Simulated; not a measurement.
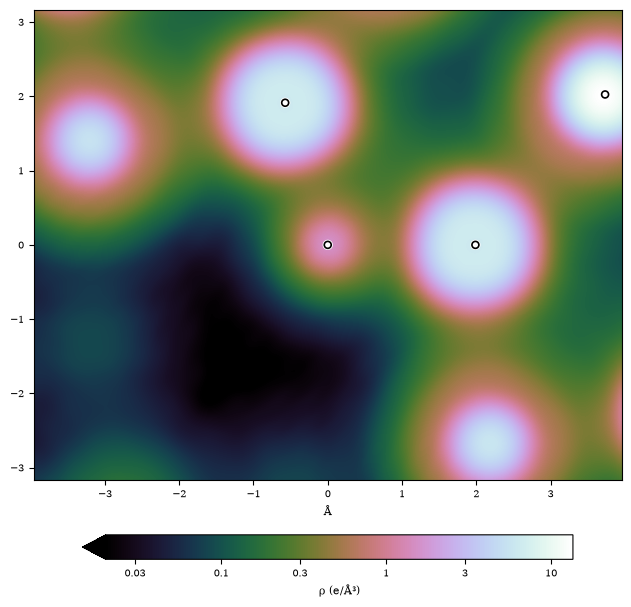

A point defect in Te2Mo, in a 54-site supercell (partly relaxed, largest force 0.22 eV/Å): valence pseudo-density, on a plane through the defect site (centre) and two of its neighbours; periodic copies of the defect may show near the edges. Circles mark nuclei.

Host space group P6_3/mmc; k mesh 3×3×1, Gaussian smearing of 0.05 eV; spin-polarised. The defect started at one place with small seeded moments; other sites and spin states weren't tried.

All numbers below come from DFT PBE, scalar-relativistic, plane waves, PAW.

### Which defect is it: H on a tellurium site, a molybdenum vacancy or a tellurium vacancy?

H on a tellurium site: the site holds an atom whose density differs from that of its host twins. Counted by group (filled d shells left out), the cell holds 5 valence electrons fewer than the perfect one, and a moment of 1.0 μB.

Run times: 11 min (neutral defect) and 36 s (perfect supercell), on 8 threads of Arm Neoverse V1, with other jobs on the host.
